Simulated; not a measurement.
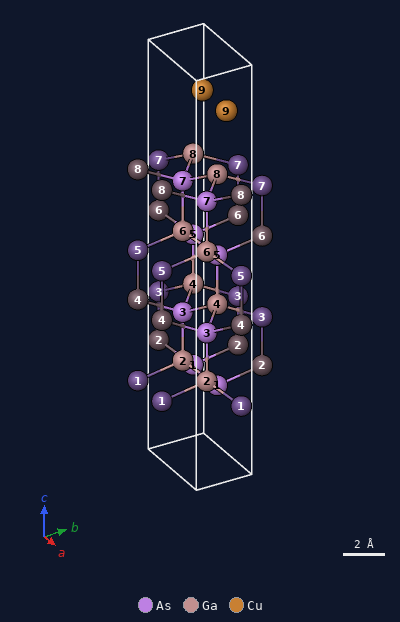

Fig. 1: The structure as given in the input (ball-and-stick view of the 2 × 1 repeat of the cell, with the vacuum cut short, seen slightly off an axis; neighbours outside the cell are drawn fainter; atoms are numbered from 1 in the order of the input). An atom can appear more than once, as a periodic image.

Single-point calculation of Ga₄CuAs₄ (part 1 of 2)

- system: Ga₄CuAs₄ (slab, 9 atoms in the cell)
- method: DFT PBE+D3(BJ), scalar-relativistic, plane waves, PAW, PAW set soft_1, spin-polarised

The structure derives from a Materials Project entry. Figures and captions count atoms from 1; the log counts them from 0 in places.

### The program's output
```
Engine: dft, aarch64-unknown-linux-gnu
Pseudopotentials: kind: paw
Pseudopotential: As, paw, valence charge 15, recommended cutoff 420 eV (normal), [file]
Pseudopotential: Ga, paw, valence charge 13, recommended cutoff 420 eV (normal), [file]
Pseudopotential: Cu, paw, valence charge 19, recommended cutoff 420 eV (normal), [file]
Functional definition: PBE
  parameter kappa = 0.804
  parameter beta = 0.06672455060314922
  exchange = pbe_x(kappa = kappa, mu = beta*pi^2/3)
  correlation = pbe_c(beta = beta)
Crystal: 9 atoms, lattice volume = 390.166 Å³
Basis set: ecut = 420 eV, 7655 PW (Γ), exchange–correlation on 54×54×384 points (8 copies of the dense FFT grid, shifted against one another)
Bands: 80, of which v1, the nominal top of the filled ones, is band 66 counted from 1 (65 counted from 0)
Symmetry: 1 space group operations
k-points: 41 of 81 (time reversal used)
Non-local potential: As, projectors of the file, l = 0: 2, l = 1: 2, l = 2: 3, l = 3: 1
Non-local potential: Ga, projectors of the file, l = 0: 2, l = 1: 2, l = 2: 3, l = 3: 1
Non-local potential: Cu, projectors of the file, l = 0: 3, l = 1: 2, l = 2: 3, l = 3: 1
PAW form: soft (Blöchl's): semilocal exchange-correlation on the pseudo side does not see the compensation charge
PAW one-centre angular grid: As, 590 points (default); XC on 64 Gauss nodes
PAW one-centre angular grid: Ga, 590 points (default); XC on 64 Gauss nodes
PAW one-centre angular grid: Cu, 590 points (default); XC on 64 Gauss nodes
Initial density: superposition of atomic densities (neutral atoms: chi_scale 0, normalization atom)
Starting moments: Σ|m| = 1 μB on 1 of 9 sites
Initial wavefunctions: pseudopotential atomic-orbital guess
Functional: x = pbe(κ = 0.804, μ = 0.2195149727645171), c = pbe(β = 0.06672455060314922)
SCF iter   1: F=—  HF=-41184.987361 eV  |F-HF|=—  |Δ(HF+E_count)|=         —  Δρ=4.68e-2 (↑3.22e-2 ↓4.68e-2)  dr2=5.88e1  dr2_m=2.29e-1  M=1.190 μB ∫|m|=1.335 μB  β_m=1.00  ethr=3.10e-3  p=-0.000 e·Å  D=-6.62e-7 V/Å  ΔV_dip=0.00 eV  dr2_dipole=3.73e1  V_vac-E_F(+/−)=4.61/4.61 eV  ⟨swp⟩=6.6  Hψ=24101  notcnv=0  defer=24
efield: sawtooth ramp at fractional position 0.8681 (placed from the atoms, in the widest stretch of the axis that holds none; the zero of the levels goes with the place), width 0.0400; the density the first Hamiltonian is built on has a dipole p = -0.000 e·Å; the dipole correction subtracts the counter field D = -6.62e-7 V/Å, which shifts the + side's vacuum level by +0.00 eV against the − side's; the planar-averaged density in the ramp window peaks in size at 4.7e-6 e/Å³
preconditioner: auto → LDOS  [metal: Δε(μ)=0.011 eV  Ē_g=12.734 eV  σ=0.050 eV  W_gap=0.12  n_scr=98 (ndim 8)  ℏωp=17.1 eV  f_vac=0.421  D(μ)=15.02/eV (n_scr^D=124)]
spin=Collinear: LDOS preconditioning applied to the charge; magnetization (m = ρ↑ − ρ↓) channel mixes plain (no charge-response kernel on spin).
SCF iter   2: F=—  HF=-41183.681354 eV  |F-HF|=—  |Δ(HF+E_count)|=    1.31e0  Δρ=3.58e-2 (↑3.58e-2 ↓3.16e-2)  dr2=4.50e1  dr2_m=2.68e-2  M=1.054 μB ∫|m|=1.298 μB  β_m=0.30  ethr=3.10e-3  p=0.100 e·Å  D=4.62e-2 V/Å  ΔV_dip=-1.30 eV  dr2_dipole=2.50e1  V_vac-E_F(+/−)=4.40/5.70 eV  ⟨swp⟩=2.3  Hψ=8138  notcnv=0  defer=614  κ⁻¹=1.0e0(r=1)
SCF iter   3: F=—  HF=-41182.529620 eV  |F-HF|=—  |Δ(HF+E_count)|=    1.15e0  Δρ=3.22e-2 (↑2.96e-2 ↓3.22e-2)  dr2=9.40e0  dr2_m=3.09e0  M=0.012 μB ∫|m|=0.253 μB  β_m=0.30  ethr=3.10e-3  p=0.053 e·Å  D=2.44e-2 V/Å  ΔV_dip=-0.69 eV  dr2_dipole=4.72e0  V_vac-E_F(+/−)=3.58/4.27 eV  ⟨swp⟩=3.4  Hψ=10595  notcnv=0  defer=619  κ⁻¹=1.0e-2(r=2)
SCF iter   4: F=—  HF=-41182.630777 eV  |F-HF|=—  |Δ(HF+E_count)|=   1.01e-1  Δρ=3.20e-2 (↑1.43e-2 ↓3.20e-2)  dr2=6.65e0  dr2_m=1.79e0  M=0.015 μB ∫|m|=0.140 μB  β_m=0.30  ethr=3.10e-3  p=0.082 e·Å  D=3.79e-2 V/Å  ΔV_dip=-1.07 eV  dr2_dipole=5.46e0  V_vac-E_F(+/−)=4.15/5.22 eV  ⟨swp⟩=2.0  Hψ=8750  notcnv=0  defer=752  κ⁻¹=4.3e-3(r=3)
SCF iter   5: F=—  HF=-41182.823373 eV  |F-HF|=—  |Δ(HF+E_count)|=   1.93e-1  Δρ=2.17e-2 (↑1.02e-2 ↓2.17e-2)  dr2=2.27e0  dr2_m=8.43e-1  M=0.111 μB ∫|m|=0.124 μB  β_m=0.30  ethr=3.10e-3  p=0.040 e·Å  D=1.87e-2 V/Å  ΔV_dip=-0.53 eV  dr2_dipole=1.68e0  V_vac-E_F(+/−)=4.87/5.40 eV  ⟨swp⟩=2.5  Hψ=7282  notcnv=0  defer=751  κ⁻¹=3.1e-3(r=4)
SCF iter   6: F=—  HF=-41182.701028 eV  |F-HF|=—  |Δ(HF+E_count)|=   1.22e-1  Δρ=1.47e-2 (↑8.34e-3 ↓1.47e-2)  dr2=1.67e0  dr2_m=4.42e-1  M=0.130 μB ∫|m|=0.136 μB  β_m=0.30  ethr=1.74e-3  p=0.074 e·Å  D=3.45e-2 V/Å  ΔV_dip=-0.97 eV  dr2_dipole=1.36e0  V_vac-E_F(+/−)=4.50/5.47 eV  ⟨swp⟩=2.3  Hψ=8317  notcnv=0  defer=658  κ⁻¹=2.4e-4(r=5)
SCF iter   7: F=—  HF=-41182.834947 eV  |F-HF|=—  |Δ(HF+E_count)|=   1.34e-1  Δρ=8.04e-3 (↑8.04e-3 ↓7.06e-3)  dr2=9.93e-2  dr2_m=1.95e-1  M=0.174 μB ∫|m|=0.179 μB  β_m=0.30  ethr=1.27e-3  p=0.089 e·Å  D=4.12e-2 V/Å  ΔV_dip=-1.16 eV  dr2_dipole=8.39e-3  V_vac-E_F(+/−)=4.55/5.72 eV  ⟨swp⟩=2.0  Hψ=6679  notcnv=0  defer=641  κ⁻¹=4.2e-5(r=6)
SCF iter   8: F=—  HF=-41182.872987 eV  |F-HF|=—  |Δ(HF+E_count)|=   3.80e-2  Δρ=6.77e-3 (↑6.77e-3 ↓4.81e-3)  dr2=2.11e-1  dr2_m=1.16e-1  M=0.143 μB ∫|m|=0.151 μB  β_m=0.30  ethr=7.58e-5  p=0.084 e·Å  D=3.89e-2 V/Å  ΔV_dip=-1.09 eV  dr2_dipole=1.76e-1  V_vac-E_F(+/−)=4.58/5.67 eV  ⟨swp⟩=2.1  Hψ=8036  notcnv=0  defer=641  κ⁻¹=2.6e-5(r=7)
SCF iter   9: F=—  HF=-41182.876803 eV  |F-HF|=—  |Δ(HF+E_count)|=   3.82e-3  Δρ=4.91e-3 (↑4.91e-3 ↓3.89e-3)  dr2=3.52e-2  dr2_m=6.82e-2  M=0.158 μB ∫|m|=0.162 μB  β_m=0.84  ethr=7.58e-5  p=0.088 e·Å  D=4.08e-2 V/Å  ΔV_dip=-1.15 eV  dr2_dipole=3.04e-2  V_vac-E_F(+/−)=4.53/5.67 eV  ⟨swp⟩=2.0  Hψ=6847  notcnv=0  defer=641
Mixer restart at iter 9: flushing history
spin-set hold released at iteration 9 (site moments contracting): the magnetisation degrees of freedom join the quasi-Newton model from the next iteration; the mixer history was flushed
SCF iter  10: F=—  HF=-41182.879605 eV  |F-HF|=—  |Δ(HF+E_count)|=   2.80e-3  Δρ=1.45e-3 (↑1.45e-3 ↓1.11e-3)  dr2=1.85e-2  dr2_m=5.26e-3  M=0.205 μB ∫|m|=0.211 μB  β_m=0.38  ethr=2.68e-5  p=0.089 e·Å  D=4.12e-2 V/Å  ΔV_dip=-1.16 eV  dr2_dipole=1.59e-2  V_vac-E_F(+/−)=4.52/5.68 eV  ⟨swp⟩=2.0  Hψ=10775  notcnv=0  defer=641
density mixer auto → msr1: a metal under ldos (density of states about μ 0.79 of a free-electron gas's, 98 screened modes)
SCF iter  11: F=—  HF=-41182.885202 eV  |F-HF|=—  |Δ(HF+E_count)|=   5.60e-3  Δρ=6.85e-4 (↑6.64e-4 ↓6.85e-4)  dr2=5.53e-3  dr2_m=1.35e-3  M=0.285 μB ∫|m|=0.291 μB  β_m=0.69  ethr=1.42e-5  p=0.091 e·Å  D=4.21e-2 V/Å  ΔV_dip=-1.19 eV  dr2_dipole=2.98e-3  V_vac-E_F(+/−)=4.50/5.69 eV  ⟨swp⟩=1.9  Hψ=6694  notcnv=0  defer=645
SCF iter  12: F=—  HF=-41182.901885 eV  |F-HF|=—  |Δ(HF+E_count)|=   1.67e-2  Δρ=1.52e-3 (↑9.73e-4 ↓1.52e-3)  dr2=8.46e-2  dr2_m=2.99e-3  M=0.497 μB ∫|m|=0.503 μB  β_m=0.84  ethr=4.22e-6  p=0.093 e·Å  D=4.30e-2 V/Å  ΔV_dip=-1.21 eV  dr2_dipole=7.04e-2  V_vac-E_F(+/−)=4.49/5.70 eV  ⟨swp⟩=2.0  Hψ=11654  notcnv=0  defer=645  recentre
SCF iter  13: F=—  HF=-41182.904935 eV  |F-HF|=—  |Δ(HF+E_count)|=   3.05e-3  Δρ=1.93e-3 (↑1.30e-3 ↓1.93e-3)  dr2=1.63e-1  dr2_m=3.20e-3  M=0.531 μB ∫|m|=0.538 μB  β_m=0.90  ethr=4.22e-6  p=0.093 e·Å  D=4.31e-2 V/Å  ΔV_dip=-1.21 eV  dr2_dipole=1.38e-1  V_vac-E_F(+/−)=4.49/5.71 eV  ⟨swp⟩=2.0  Hψ=6977  notcnv=0  defer=645
SCF iter  14: F=—  HF=-41182.911250 eV  |F-HF|=—  |Δ(HF+E_count)|=   6.32e-3  Δρ=1.77e-3 (↑1.02e-3 ↓1.77e-3)  dr2=5.71e-1  dr2_m=2.18e-3  M=0.620 μB ∫|m|=0.631 μB  β_m=0.95  ethr=4.22e-6  p=0.094 e·Å  D=4.38e-2 V/Å  ΔV_dip=-1.23 eV  dr2_dipole=5.46e-1  V_vac-E_F(+/−)=4.45/5.68 eV  ⟨swp⟩=2.0  Hψ=11297  notcnv=0  defer=645  recentre
SCF iter  15: F=—  HF=-41182.911662 eV  |F-HF|=—  |Δ(HF+E_count)|=   4.12e-4  Δρ=1.86e-3 (↑1.23e-3 ↓1.86e-3)  dr2=5.93e-1  dr2_m=1.85e-3  M=0.624 μB ∫|m|=0.636 μB  β_m=0.98  ethr=4.22e-6  p=0.094 e·Å  D=4.35e-2 V/Å  ΔV_dip=-1.22 eV  dr2_dipole=5.65e-1  V_vac-E_F(+/−)=4.45/5.68 eV  ⟨swp⟩=2.0  Hψ=7094  notcnv=0  defer=645
SCF iter  16: F=—  HF=-41182.906334 eV  |F-HF|=—  |Δ(HF+E_count)|=   5.33e-3  Δρ=5.10e-4 (↑3.46e-4 ↓5.10e-4)  dr2=1.18e-2  dr2_m=2.45e-4  M=0.501 μB ∫|m|=0.516 μB  β_m=0.89  ethr=4.22e-6  p=0.088 e·Å  D=4.10e-2 V/Å  ΔV_dip=-1.15 eV  dr2_dipole=8.13e-3  V_vac-E_F(+/−)=4.50/5.65 eV  ⟨swp⟩=2.0  Hψ=6937  notcnv=0  defer=645
SCF iter  17: F=—  HF=-41182.906393 eV  |F-HF|=—  |Δ(HF+E_count)|=   5.85e-5  Δρ=1.31e-4 (↑1.18e-4 ↓1.31e-4)  dr2=3.54e-4  dr2_m=1.29e-5  M=0.482 μB ∫|m|=0.500 μB  β_m=0.71  ethr=4.22e-6  p=0.089 e·Å  D=4.11e-2 V/Å  ΔV_dip=-1.16 eV  dr2_dipole=7.96e-5  V_vac-E_F(+/−)=4.48/5.64 eV  ⟨swp⟩=2.0  Hψ=10794  notcnv=0  defer=661
SCF iter  18: F=—  HF=-41182.906270 eV  |F-HF|=—  |Δ(HF+E_count)|=   1.22e-4  Δρ=5.81e-5 (↑5.81e-5 ↓4.03e-5)  dr2=6.52e-5  dr2_m=3.40e-6  M=0.480 μB ∫|m|=0.499 μB  β_m=0.70  ethr=2.70e-7  p=0.088 e·Å  D=4.09e-2 V/Å  ΔV_dip=-1.15 eV  dr2_dipole=2.79e-7  V_vac-E_F(+/−)=4.49/5.64 eV  ⟨swp⟩=2.0  Hψ=10543  notcnv=0  defer=661
SCF iter  19: F=—  HF=-41182.906341 eV  |F-HF|=—  |Δ(HF+E_count)|=   7.02e-5  Δρ=3.62e-5 (↑3.62e-5 ↓3.11e-5)  dr2=2.84e-5  dr2_m=2.29e-6  M=0.476 μB ∫|m|=0.496 μB  β_m=0.69  ethr=4.98e-8  p=0.088 e·Å  D=4.10e-2 V/Å  ΔV_dip=-1.15 eV  dr2_dipole=2.19e-6  V_vac-E_F(+/−)=4.49/5.64 eV  ⟨swp⟩=2.0  Hψ=9530  notcnv=0  defer=661
SCF iter  20: F=—  HF=-41182.906346 eV  |F-HF|=—  |Δ(HF+E_count)|=   5.39e-6  Δρ=2.58e-5 (↑2.58e-5 ↓1.31e-5)  dr2=1.91e-5  dr2_m=1.13e-6  M=0.471 μB ∫|m|=0.491 μB  β_m=0.74  ethr=2.17e-8  p=0.089 e·Å  D=4.12e-2 V/Å  ΔV_dip=-1.16 eV  dr2_dipole=1.46e-5  V_vac-E_F(+/−)=4.49/5.65 eV  ⟨swp⟩=2.0  Hψ=9309  notcnv=0  defer=661
SCF iter  21: F=—  HF=-41182.906352 eV  |F-HF|=—  |Δ(HF+E_count)|=   6.21e-6  Δρ=1.35e-5 (↑1.35e-5 ↓1.27e-5)  dr2=1.12e-6  dr2_m=5.22e-7  M=0.468 μB ∫|m|=0.488 μB  β_m=0.80  ethr=1.46e-8  p=0.089 e·Å  D=4.13e-2 V/Å  ΔV_dip=-1.16 eV  dr2_dipole=5.83e-8  V_vac-E_F(+/−)=4.49/5.65 eV  ⟨swp⟩=2.0  Hψ=10516  notcnv=0  defer=661
SCF iter  22: F=—  HF=-41182.906355 eV  |F-HF|=—  |Δ(HF+E_count)|=   2.32e-6  Δρ=1.17e-5 (↑6.98e-6 ↓1.17e-5)  dr2=1.10e-6  dr2_m=2.17e-7  M=0.465 μB ∫|m|=0.485 μB  β_m=0.80  ethr=8.58e-10  p=0.089 e·Å  D=4.13e-2 V/Å  ΔV_dip=-1.16 eV  dr2_dipole=7.67e-7  V_vac-E_F(+/−)=4.49/5.65 eV  ⟨swp⟩=2.0  Hψ=10822  notcnv=0  defer=661
SCF iter  23: F=—  HF=-41182.906356 eV  |F-HF|=—  |Δ(HF+E_count)|=   1.46e-6  Δρ=7.81e-6 (↑7.81e-6 ↓5.37e-6)  dr2=9.02e-7  dr2_m=2.64e-8  M=0.461 μB ∫|m|=0.481 μB  β_m=0.69  ethr=8.42e-10  p=0.089 e·Å  D=4.13e-2 V/Å  ΔV_dip=-1.16 eV  dr2_dipole=3.51e-8  V_vac-E_F(+/−)=4.49/5.65 eV  ⟨swp⟩=2.4  Hψ=11408  notcnv=0  defer=661
SCF iter  24: F=—  HF=-41182.906356 eV  |F-HF|=—  |Δ(HF+E_count)|=   3.62e-7  Δρ=8.93e-6 (↑5.92e-6 ↓8.93e-6)  dr2=1.28e-6  dr2_m=1.37e-8  M=0.460 μB ∫|m|=0.480 μB  β_m=0.59  ethr=6.88e-10  p=0.089 e·Å  D=4.12e-2 V/Å  ΔV_dip=-1.16 eV  dr2_dipole=5.59e-7  V_vac-E_F(+/−)=4.49/5.65 eV  ⟨swp⟩=2.0  Hψ=11294  notcnv=0  defer=661
SCF iter  25: F=—  HF=-41182.906356 eV  |F-HF|=—  |Δ(HF+E_count)|=   4.96e-8  Δρ=3.19e-6 (↑1.89e-6 ↓3.19e-6)  dr2=3.66e-7  dr2_m=6.82e-9  M=0.460 μB ∫|m|=0.480 μB  β_m=0.61  ethr=6.88e-10  p=0.089 e·Å  D=4.12e-2 V/Å  ΔV_dip=-1.16 eV  dr2_dipole=1.64e-7  V_vac-E_F(+/−)=4.49/5.65 eV  ⟨swp⟩=2.0  Hψ=6434  notcnv=0  defer=661
SCF iter  26: F=—  HF=-41182.906356 eV  |F-HF|=—  |Δ(HF+E_count)|=   4.22e-8  Δρ=3.06e-6 (↑1.70e-6 ↓3.06e-6)  dr2=1.34e-7  dr2_m=3.03e-9  M=0.460 μB ∫|m|=0.480 μB  β_m=0.58  ethr=2.80e-10  p=0.089 e·Å  D=4.12e-2 V/Å  ΔV_dip=-1.16 eV  dr2_dipole=1.24e-8  V_vac-E_F(+/−)=4.49/5.65 eV  ⟨swp⟩=2.0  Hψ=7314  notcnv=0  defer=661
SCF iter  27: F=—  HF=-41182.906356 eV  |F-HF|=—  |Δ(HF+E_count)|=   8.89e-9  Δρ=7.22e-7 (↑4.61e-7 ↓7.22e-7)  dr2=2.86e-8  dr2_m=4.27e-10  M=0.459 μB ∫|m|=0.480 μB  β_m=0.66  ethr=7.63e-11  p=0.089 e·Å  D=4.12e-2 V/Å  ΔV_dip=-1.16 eV  dr2_dipole=9.74e-9  V_vac-E_F(+/−)=4.49/5.65 eV  ⟨swp⟩=12.5  Hψ=26989  notcnv=0
SCF iter  28: F=—  HF=-41182.906356 eV  |F-HF|=—  |Δ(HF+E_count)|=   4.22e-9  Δρ=6.17e-7 (↑5.11e-7 ↓6.17e-7)  dr2=2.89e-8  dr2_m=3.08e-10  M=0.459 μB ∫|m|=0.480 μB  β_m=0.70  ethr=2.18e-11  p=0.089 e·Å  D=4.12e-2 V/Å  ΔV_dip=-1.16 eV  dr2_dipole=2.60e-8  V_vac-E_F(+/−)=4.49/5.65 eV  ⟨swp⟩=4.2  Hψ=18195  notcnv=0
SCF iter  29: F=-41182.906356 eV  HF=-41182.906356 eV  |F-HF|=7.74e-9  |Δ(HF+E_count)|=   2.34e-9  Δρ=5.77e-7 (↑5.77e-7 ↓5.33e-7)  dr2=7.26e-9  dr2_m=6.99e-12  M=0.459 μB ∫|m|=0.480 μB  ethr=2.18e-11  p=0.089 e·Å  D=4.12e-2 V/Å  ΔV_dip=-1.16 eV  dr2_dipole=1.75e-9  V_vac-E_F(+/−)=4.49/5.65 eV  ⟨swp⟩=3.7  Hψ=16590  notcnv=0
SCF 1 converged in 29 iterations: F = -41182.906356 eV  dr2 = 7.26e-9
  greatest PAW one-centre occupation: 1.000 electrons in one spin orbital (limit 2), on the Cu atom at site 8 (counted from 0), in its partial waves of l = 0
```

The PBE+D3(BJ) single point behind this (9 atoms in its input) took 3.3 min (wall time) on 4 threads of Arm Neoverse V1, with a peak memory of 2 GiB. Launch command: `dft run input.yaml --threads 4 --pin off --max-ram 12288MiB --backend cpu --events-out ev --progress --plain --runs-dir out`. The host was shared, so the time is rough. The program was a development build.
